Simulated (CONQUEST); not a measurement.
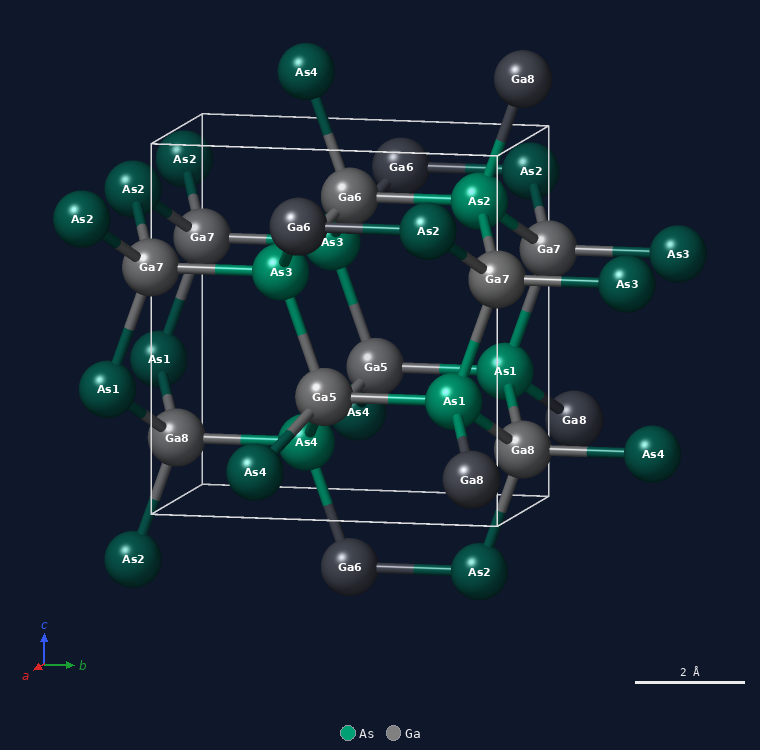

The structure as given in the input (ball-and-stick view of the cell of the calculation, seen slightly off an axis; neighbours outside the cell are drawn fainter; atoms are numbered from 1 in the order of the input). An atom can appear more than once, as a periodic image. Near neighbours in the periodic cell (some may lie outside the picture): As has 4 Ga at 2.45 to 2.46 Å; Ga has 4 As at 2.45 to 2.46 Å.

**Run report: GaAs, single-point calculation**

System: GaAs (8 atoms in the cell).
Method: Kohn-Sham DFT of a periodic cell, PBEsol, PseudoDojo NC PBEsol, no spin polarisation (CONQUEST 1.3).

The structure derives from a Materials Project entry.

**Log**
```
Simulation cell dimensions:     7.5468 a0 x    12.4459 a0 x    13.0714 a0

      Atomic coordinates (a0)
         Atom         X         Y         Z  Species
            1    0.0000   10.8780    4.3571        1
            2    3.7734   10.8780   10.8929        1
            3    0.0000    4.6550    8.7143        1
            4    3.7734    4.6550    2.1786        1
            5    0.0000    6.2228    4.3571        2
            6    3.7734    6.2228   10.8929        2
            7    0.0000   12.4457    8.7143        2
            8    3.7734   12.4457    2.1786        2

         Monkhorst-Pack mesh:   7 x   4 x   4 gamma-centred
        This calculation includes non-local pseudopotentials,
         with a maximum core radius of      7.96143864

    Job title: GaAs
    Job to be run: static calculation

    Ground state search:
      Support functions represented with PAO basis
      1:1 PAO to SF mapping
      Non-spin-polarised electrons
      Solving for the K matrix using diagonalisation
      Using Fermi-Dirac smearing

    Integration grid size:     40 x   64 x   72

    Integration grid spacing:  0.189 a0 x 0.194 a0 x 0.182 a0

    Number of species:  2
    --------------------------------------------------------
    |   #  mass (au)  Charge (e)  SF Rad (a0)  NSF  Label  |
    --------------------------------------------------------
    |   1     74.920      15.000        7.195   18  As     |
    |   2     69.720      13.000        8.168   18  Ga     |
    --------------------------------------------------------
          SCF tolerance:                 0.00000100
          SCF iterations:               100

    LibXC version:  6. 2. 2
    Using the GGA functional Perdew, Burke & Ernzerhof SOL
    Using the GGA functional Perdew, Burke & Ernzerhof SOL

           radial cut-off to be used is taken to be max PAO cut-off radius for this species:    6.879799

           greatest ang. mom. for making density from PAOs:  2

           radial cut-off to be used is taken to be max PAO cut-off radius for this species:    7.961439

           greatest ang. mom. for making density from PAOs:  2
    Minimum blocs/proc is     2880. Maximum blocs/proc is     2880
    set_atom_dens: In set_atomic_density, electrons :     112.000000000000
 matrix_size & matrix_size_padH =          144         144

    Screened ion int: energy:    -571.133812668979 Ha

    new_SC_potl: Starting.  Tolerance:  0.10000E-05

    PulayMixSC: Starting Pulay mixing, A_up =  0.500 A_dn =  0.500
    PulayMixSC: Spin non-polarised calculation.
          Harris-Foulkes Energy            :      -729.175713169142682 Ha
          GroundState Energy (E-(1/2)TS)   :      -729.175713369916480 Ha
          Free Energy (E-TS)               :      -729.175713570690277 Ha
          DFT Total Energy                 :      -729.114245723834642 Ha
          Total number of electrons        :       112.000000000007091
    PulayMixSC: Pulay iteration     1 residual:              0.12151E-02
          Harris-Foulkes Energy            :      -729.143006664575068 Ha
          GroundState Energy (E-(1/2)TS)   :      -729.143009231964811 Ha
          Free Energy (E-TS)               :      -729.143011799354554 Ha
          DFT Total Energy                 :      -729.140031860045724 Ha
          Total number of electrons        :       112.000047119976301
    PulayMixSC: Pulay iteration     2 residual:              0.43605E-03
          Harris-Foulkes Energy            :      -729.140799267049260 Ha
          GroundState Energy (E-(1/2)TS)   :      -729.140801712749635 Ha
          Free Energy (E-TS)               :      -729.140804158450123 Ha
          DFT Total Energy                 :      -729.140596588766925 Ha
          Total number of electrons        :       112.000077377303583
    PulayMixSC: Pulay iteration     3 residual:              0.14005E-03
          Harris-Foulkes Energy            :      -729.140636436012073 Ha
          GroundState Energy (E-(1/2)TS)   :      -729.140639138681877 Ha
          Free Energy (E-TS)               :      -729.140641841351680 Ha
          DFT Total Energy                 :      -729.140632211966704 Ha
          Total number of electrons        :       112.000091389417449
    PulayMixSC: Pulay iteration     4 residual:              0.27041E-04
          Harris-Foulkes Energy            :      -729.140633914155728 Ha
          GroundState Energy (E-(1/2)TS)   :      -729.140636593877957 Ha
          Free Energy (E-TS)               :      -729.140639273600073 Ha
          DFT Total Energy                 :      -729.140633777953440 Ha
          Total number of electrons        :       112.000093661443316
    PulayMixSC: Pulay iteration     5 residual:              0.34973E-05
          Harris-Foulkes Energy            :      -729.140633849725191 Ha
          GroundState Energy (E-(1/2)TS)   :      -729.140636523397120 Ha
          Free Energy (E-TS)               :      -729.140639197069163 Ha
          DFT Total Energy                 :      -729.140633846895184 Ha
          Total number of electrons        :       112.000093565411476
    PulayMixSC: Pulay iteration     6 residual:              0.28495E-06
    PulayMixSC: Reached SCF tolerance of  0.28495E-06 after      6 iterations
      | Number of electrons      =       112.000094
      |* band energy as 2Tr[K.H] =      -100.433250890039190 Ha
      |  screened ion-ion energy =      -571.133812668979431 Ha
      |  Ha correction           =         1.720051287628571 Ha
      |  XC correction           =       -59.293634854344646 Ha
      | GS Energy as E-(1/2)TS   =      -729.140636523397120 Ha
      | Free Energy as E-TS      =      -729.140639197069163 Ha
      |* Harris-Foulkes energy   =      -729.140633849725191 Ha
      |* DFT total energy        =      -729.140633846895184 Ha
      |  estimated accuracy      =        -0.000000002830006 Ha

    force: Forces on atoms (Ha/a0)
    force:  Atom   X              Y              Z
    force:     1  -0.0000000000  -0.0002619529   0.0000488368
    force:     2  -0.0000000000  -0.0002619529   0.0000488368
    force:     3  -0.0000000000  -0.0002619529  -0.0000488368
    force:     4  -0.0000000000  -0.0002619529  -0.0000488368
    force:     5  -0.0000000000   0.0004903463  -0.0000441155
    force:     6  -0.0000000000   0.0004903463  -0.0000441155
    force:     7  -0.0000000000   0.0004903463   0.0000441269
    force:     8  -0.0000000000   0.0004903463   0.0000441269

    force: Maximum force :        0.00049035(Ha/a0) on atom         5 in y direction
    force: Force Residual:        0.00039585 Ha/a0
    force: Total stress:         -0.65195066     0.00000000     0.00000000 GPa
                             0.00000000    -0.42769886     0.00000000
                             0.00000000     0.00000000    -0.34757971
    force: Average pressure:      0.47574308 GPa

    force: Finished force
    get_E_and_F: Change in energy during last step of electronic optimisation:  0.64431E-07

    BIBLIOGRAPHY: Please consider citing the following references in the conquest.bib file

    CONQUEST:         Bowler2002pt, Miyazaki2004, Nakata2020
    Basis:            Bowler2019
    DM:               Bowler:2006xr
    Pseudopotentials: Hamann2013, Bowler2019
    XC references from LibXC:
```

**File coords.dat**
```
    7.5467921912     0.0000000000     0.0000000000
    0.0000000000    12.4459425960     0.0000000000
    0.0000000000     0.0000000000    13.0714275095
8
  0.0000000000   0.8740159000   0.3333333330 1 T T T
  0.5000000000   0.8740159000   0.8333333330 1 T T T
  0.0000000000   0.3740159000   0.6666666670 1 T T T
  0.5000000000   0.3740159000   0.1666666670 1 T T T
  0.0000000000   0.4999841000   0.3333333330 2 T T T
  0.5000000000   0.4999841000   0.8333333330 2 T T T
  0.0000000000   0.9999841000   0.6666666670 2 T T T
  0.5000000000   0.9999841000   0.1666666670 2 T T T
```

This output came from the following input.

**Input**
```
IO.Title GaAs
IO.Coordinates coords.dat
IO.FractionalAtomicCoords T
IO.Iprint 2
IO.Iprint_init 1
General.NumberOfSpecies 2
General.PseudopotentialType hamann
AtomMove.TypeOfRun static
AtomMove.FullStress T
Grid.GridCutoff 120
DM.SolutionMethod diagon
Diag.MPMesh T
Diag.GammaCentred T
Diag.MPMeshX 7
Diag.MPMeshY 4
Diag.MPMeshZ 4
Diag.kT 0.00183747
minE.SCTolerance 1e-6
SC.MaxIters 100
IO.AtomChargeOutput T
IO.DumpChargeDensity T
IO.DumpESPot T
%block ChemicalSpeciesLabel
1 74.920 As
2 69.720 Ga
%endblock
```

Command:
```bash
OMP_NUM_THREADS=1 Conquest
```

**Key numbers**

| quantity | value |
| --- | --- |
| outcome | converged |
| space group (tolerance 0.01 Å) | P6₃mc (186) |
| electrons treated | 112 |
| free energy | −19840.9276 eV |
| gap on the k-point mesh | 0.46 eV |
| pressure | 0.48 GPa |
| largest force (length of the vector) | 0.025 eV/Å |
| hardware | 1 thread of Intel Xeon @ 2.50GHz (Skylake/Cascade Lake), 189 GiB of memory available, shared host |
| wall time | 4.1 min |
| peak memory | 1.6 GiB |
